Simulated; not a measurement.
**Geometry relaxation of SiS₂ (part 2 of 2)**

SiS₂ (I-42d, 6 atoms in the cell); DFT PBE, scalar-relativistic, plane waves, PAW, no spin polarisation; cutoff 420 eV, 8×8×8 k-mesh, Gaussian smearing of 0.05 eV. The structure derives from an entry of the Crystallography Open Database.

Geometry of the input (Å; fractional positions):
```
-2.7190  2.7190  4.3735
2.7190  -2.7190  4.3735
2.7190  2.7190  -4.3735
Si 0.0000  0.0000  0.0000
Si 0.7500  0.2500  0.5000
S  0.3750  0.3522  0.4772
S  0.6478  0.1250  0.0228
S  0.8750  0.8978  0.5228
S  0.1022  0.6250  0.9772
```

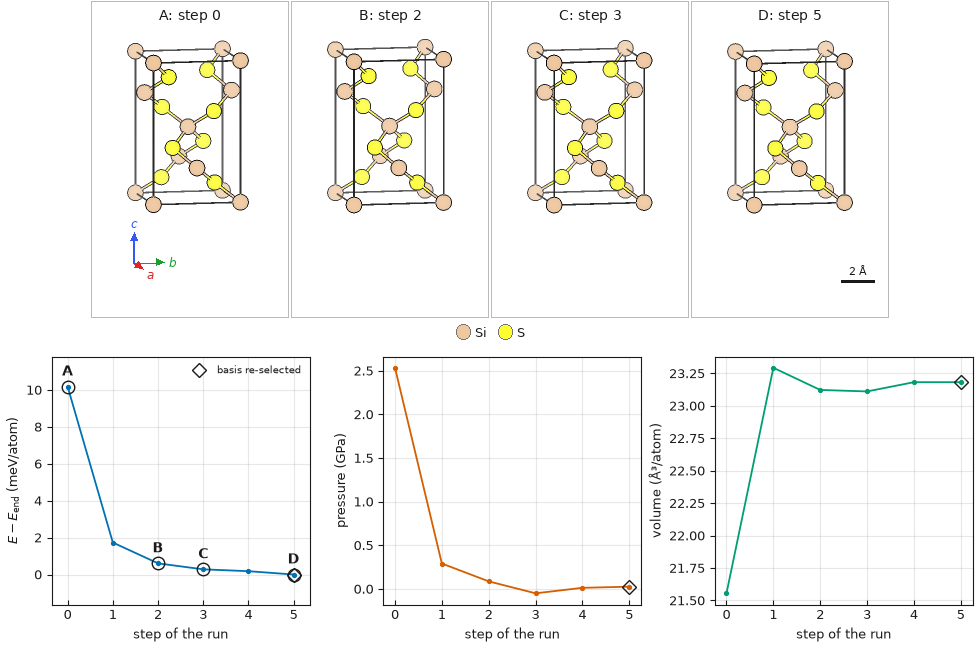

Fig. 1: Frames of the relaxation (ball-and-stick view of the cell 2 times as large as that of the calculation, set on its symmetry axes, seen slightly off an axis) above the curves, on which the letters mark them (the first geometry is step 0 here and step 1 in the log).

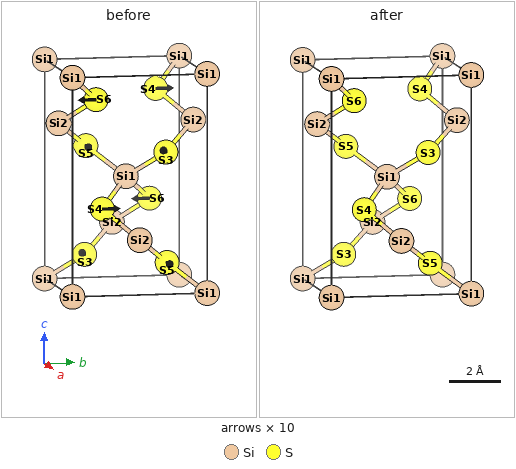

Fig. 2: Before (left) and after (right) the relaxation, at one scale (ball-and-stick view of the cell 2 times as large as that of the calculation, set on its symmetry axes, seen slightly off an axis). The black arrows give the displacements (without the part carried along by the change of the cell), magnified 10 times. After 4 geometry steps the energy has fallen by 10.0 meV per atom. Largest force component: 0.12 eV/Å at the start, 0.0019 eV/Å at the end. The pressure goes from 2.53 to 0.03 GPa. The largest moves relative to the cell, 0.075 Å, are those of S3, S4, S5 and S6. Si stays in place. The volume changes by +7.5 %, with a = b 5.438 → 5.646 Å (+3.8 %), c 8.747 → 8.726 Å (−0.2 %). Among the contacts that change: Si1–S3 2.138 → 2.154 Å. Among the angles that change: Si1–S5–Si2 109.4° → 111.8°. The space group stays I-42d (No. 122). A last SCF at the same geometry on a re-selected plane-wave basis shifts the energy by −0.2 meV per atom. (Atoms are counted from 1 in the order of the input.)

```
basis re-selected at this cell: Δ(F+E_penalty+E_count) = -1.079e-3 eV, ΔP = +0.013 GPa vs the last step (what re-selecting the basis moved, of the pressure what is left beyond the Pulay correction that the steps carried, after the strain that the cell walked since its last selection, with what the two solves' SCF thresholds leave and, on support functions, any second-order correction that the steps lacked; it is no measure of the basis error at this ecutwfc). This SCF's stress stands 3.88e-2 GPa from its target on what of the cell is left free (relax.cell.stress_tol is 4.00e-2 GPa) and its largest allowed force component is 1.93e-3 eV/Å (relax.f_tol is 1.00e-2 eV/Å): within both
SCF converged after 5 iterations
Free energy (F): -4883.644658 eV
Harris-Foulkes:  -4883.644658 eV  (|F-HF|=4.00e-11)
Internal energy: -4883.644658 eV  (E = F + TS)
E sigma→0 (E₀):  -4883.644658 eV
Fermi energy:    4.779722 eV
--- Per-component energies (eV) ---
  E_band       = -64.023893
  E_kinetic    = 510.534271
  E_local      = -735.167508  (includes V_loc(G=0)·N_el)
  E_nonlocal   = 163.565446
  E_hartree    = 232.574425
  E_xc         = -498.940395
  E_vxc        = -443.304297  (∫ρ·V_xc dr)
  E_paw        = -3426.669083  (= ΣΔE_a)
  E_vpaw       = -24.800710  (= ΣTr[D̂ρ^β])
  E_aug_tail   = 0.000018  (compensation charges beyond the density's cutoff)
  E_ewald      = -1129.541833
  E_smearing   = -0.000000  (= −TS)
  E_closure    = -0.000000  (closes the sum)
  Σ components = -4883.644658   (vs F -4883.644658, Δ=0.00e0)
--- Forces (eV/Å), atoms counted from 1 ---
  atom   1  Si    -0.00000000    -0.00000000     0.00000000
  atom   2  Si     0.00000000    -0.00000000     0.00000000
  atom   3  S      0.00192698    -0.00000000     0.00000000
  atom   4  S      0.00000000    -0.00192698     0.00000000
  atom   5  S     -0.00192698    -0.00000000     0.00000000
  atom   6  S      0.00000000     0.00192698    -0.00000000
  max |Σ_I F_I| component: 1.40e-16 eV/Å
--- Stress (GPa, compression-positive) ---
        0.038786       0.000000      -0.000000
        0.000000       0.038786       0.000000
       -0.000000       0.000000       0.000317
  P = ⅓ Tr σ = 0.0260 GPa (0.260 kbar)
--- Band table (eV; the first three rows and the last of 59) ---
  k-point 0: bands = ["-10.8513", "-8.6088", "-8.6088", "-8.1413", "-5.1637", "-1.6019", "-1.6019", "-0.8296", "-0.7392", "0.0742", "1.6022", "1.8942", "1.8942", "2.6467", "2.6467", "2.9936", "6.4385", "7.1356", "7.5887", "8.6690", "8.6690", "9.3590"]
  k-point 1: bands = ["-10.7790", "-8.7311", "-8.6255", "-8.1853", "-5.0252", "-1.9617", "-1.5086", "-0.6665", "-0.4176", "0.0235", "1.6982", "1.9092", "1.9306", "2.4046", "2.5952", "2.8621", "6.6179", "7.3479", "7.7273", "8.5299", "8.7177", "9.4659"]
  k-point 2: bands = ["-10.5699", "-9.0349", "-8.6570", "-8.3123", "-4.6619", "-2.5096", "-1.2365", "-0.5019", "-0.1022", "0.2160", "1.4502", "1.8402", "2.1392", "2.4996", "2.5299", "2.5653", "6.8992", "7.3468", "7.8987", "8.3938", "8.9435", "9.2090"]
  k-point 58: bands = ["-9.8165", "-9.8165", "-8.7033", "-8.7033", "-3.3240", "-3.3240", "-0.8100", "-0.8100", "1.0862", "1.0862", "1.2856", "1.2856", "1.3475", "1.3475", "3.0198", "3.0198", "6.6454", "6.6454", "6.8779", "6.8779", "9.0111", "9.0111"]
--- Relaxed structure (5 steps of the walk, 5 accepted, 1 SCFs on fresh bases) ---
  F+E_penalty+E_count = -4883.64465849 eV   max|allowed force component| = 1.927e-3 eV/Å   (the final SCF, on the basis selected at the relaxed cell)
  cell:  # Å, volume = 139.0927 Å³
    - [-2.82306495318985, 2.82306495318985, 4.363174123871865]
    - [2.82306495318985, -2.82306495318985, 4.363174123871865]
    - [2.82306495318985, 2.82306495318985, -4.363174123871865]
  atoms:
    - { symbol: Si, position: [3.721665195307476e-19, -4.2533316517799724e-19, -5.3166645647249655e-20] }
    - { symbol: Si, position: [0.75, 0.25000000000000006, 0.5] }
    - { symbol: S, position: [0.3749999999999999, 0.3389299654460105, 0.4639299654460104] }
    - { symbol: S, position: [0.6610700345539895, 0.12499999999999997, 0.03607003455398952] }
    - { symbol: S, position: [0.8749999999999999, 0.9110700345539894, 0.5360700345539895] }
    - { symbol: S, position: [0.08892996544601048, 0.6249999999999998, 0.9639299654460103] }
```

Trajectory as extended XYZ (Å, eV, eV/Å), 6 frames, from step=1 to step=6:
```
6
Lattice="-2.7190 2.7190 4.3735 2.7190 -2.7190 4.3735 2.7190 2.7190 -4.3735" Properties=species:S:1:pos:R:3:forces:R:3 step=1 energy=-4883.58356 pressure_GPa=2.53
Si    0.0000    0.0000    0.0000    0.0000   0.0000   0.0000
Si    0.0000    2.7190    2.1867    0.0000   0.0000   0.0000
S     1.2355    1.3595    1.0934    0.1169   0.0000   0.0000
S    -1.3595    1.4835    3.2801    0.0000  -0.1169   0.0000
S     1.4835    1.3595    5.4669   -0.1169   0.0000   0.0000
S     4.0785    1.2355   -1.0934    0.0000   0.1169   0.0000
6
Lattice="-2.7980 2.7980 4.4631 2.7980 -2.7980 4.4631 2.7980 2.7980 -4.4631" Properties=species:S:1:pos:R:3:forces:R:3 step=2 energy=-4883.63426 pressure_GPa=0.29
Si    0.0000    0.0000    0.0000    0.0000   0.0000   0.0000
Si    0.0000    2.7980    2.2315    0.0000   0.0000   0.0000
S     1.1915    1.3990    1.1158    0.1281   0.0000   0.0000
S    -1.3990    1.6065    3.3473    0.0000  -0.1281   0.0000
S     1.6065    1.3990    5.5788   -0.1281   0.0000   0.0000
S     4.1970    1.1915   -1.1158    0.0000   0.1281   0.0000
6
Lattice="-2.8001 2.8001 4.4237 2.8001 -2.8001 4.4237 2.8001 2.8001 -4.4237" Properties=species:S:1:pos:R:3:forces:R:3 step=3 energy=-4883.64104 pressure_GPa=0.09
Si    0.0000    0.0000    0.0000    0.0000   0.0000   0.0000
Si    0.0000    2.8001    2.2118    0.0000   0.0000   0.0000
S     1.2058    1.4000    1.1059    0.0286   0.0000   0.0000
S    -1.4000    1.5942    3.3178    0.0000  -0.0286   0.0000
S     1.5942    1.4000    5.5296   -0.0286   0.0000   0.0000
S     4.2001    1.2058   -1.1059    0.0000   0.0286   0.0000
6
Lattice="-2.8110 2.8110 4.3873 2.8110 -2.8110 4.3873 2.8110 2.8110 -4.3873" Properties=species:S:1:pos:R:3:forces:R:3 step=4 energy=-4883.64297 pressure_GPa=-0.05
Si    0.0000    0.0000    0.0000    0.0000   0.0000   0.0000
Si    0.0000    2.8110    2.1936    0.0000   0.0000   0.0000
S     1.2112    1.4055    1.0968   -0.0189   0.0000   0.0000
S    -1.4055    1.5997    3.2905    0.0000   0.0189   0.0000
S     1.5997    1.4055    5.4841    0.0189   0.0000   0.0000
S     4.2164    1.2112   -1.0968    0.0000  -0.0189   0.0000
6
Lattice="-2.8231 2.8231 4.3632 2.8231 -2.8231 4.3632 2.8231 2.8231 -4.3632" Properties=species:S:1:pos:R:3:forces:R:3 step=5 energy=-4883.64358 pressure_GPa=0.01
Si    0.0000    0.0000    0.0000    0.0000   0.0000   0.0000
Si    0.0000    2.8231    2.1816    0.0000   0.0000   0.0000
S     1.2079    1.4115    1.0908    0.0021   0.0000   0.0000
S    -1.4115    1.6152    3.2724    0.0000  -0.0021   0.0000
S     1.6152    1.4115    5.4540   -0.0021   0.0000   0.0000
S     4.2346    1.2079   -1.0908    0.0000   0.0021   0.0000
6
Lattice="-2.8231 2.8231 4.3632 2.8231 -2.8231 4.3632 2.8231 2.8231 -4.3632" Properties=species:S:1:pos:R:3:forces:R:3 step=6 energy=-4883.64466 pressure_GPa=0.03
Si    0.0000    0.0000    0.0000    0.0000   0.0000   0.0000
Si    0.0000    2.8231    2.1816    0.0000   0.0000   0.0000
S     1.2079    1.4115    1.0908    0.0019   0.0000   0.0000
S    -1.4115    1.6152    3.2724    0.0000  -0.0019   0.0000
S     1.6152    1.4115    5.4540   -0.0019   0.0000   0.0000
S     4.2346    1.2079   -1.0908    0.0000   0.0019   0.0000
```

Key numbers:

| quantity | value |
| --- | --- |
| outcome | converged |
| space group (tolerance 0.01 Å) | I-42d (122) |
| electrons treated | 32 |
| free energy | −4883.6447 eV |
| Fermi energy | 4.780 eV |
| gap on the k-point mesh | 3.28 eV |
| pressure | 0.03 GPa |
| final volume | 139.09 Å³ |
| largest force (length of the vector) at the end | 0.002 eV/Å |
| final cell | a = 5.914 Å, b = 5.914 Å, c = 5.914 Å, α = 122.98°, β = 122.98°, γ = 84.92° |
| hardware | 4 threads of Arm Neoverse V1, 24 GiB of memory available, shared host |
| wall time | 28 s (CPU time 1.8 min) |
| peak memory | 0.5 GiB |
